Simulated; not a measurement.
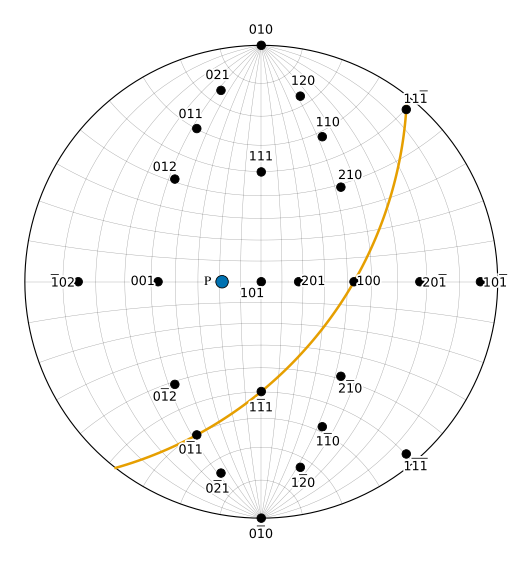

For IrW, the end point of a relaxation at fixed volume with DFT PBE, scalar-relativistic, plane waves, PAW: stereographic projection of plane normals (upper hemisphere) centred on (1 0 1). Geometry calculated from the standardised cell; symmetry tolerance 0.002 Å.

a = 4.354 Å, b = 2.696 Å, c = 4.696 Å, α = 90.00°, β = 90.00°, γ = 90.00°.

> Index the pole marked P.

P is (1 0 2), 18.8° from the centre.

> Which zone does the coloured great circle trace?

The zone [0 1 1]: its poles satisfy k + l = 0.

> What is the angle between the normals of (2 −1 0) and (1 1 0), and what are their d_hkl = 1/|g|?

97.2°; d = 1.694 Å and 2.292 Å.

Time and hardware: the PBE fixed-volume relaxation behind this (4 atoms in its input) needed 68 s of wall time on one thread of Intel Xeon 6975P-C (Granite Rapids). The host was shared with other jobs. The program was a development build.
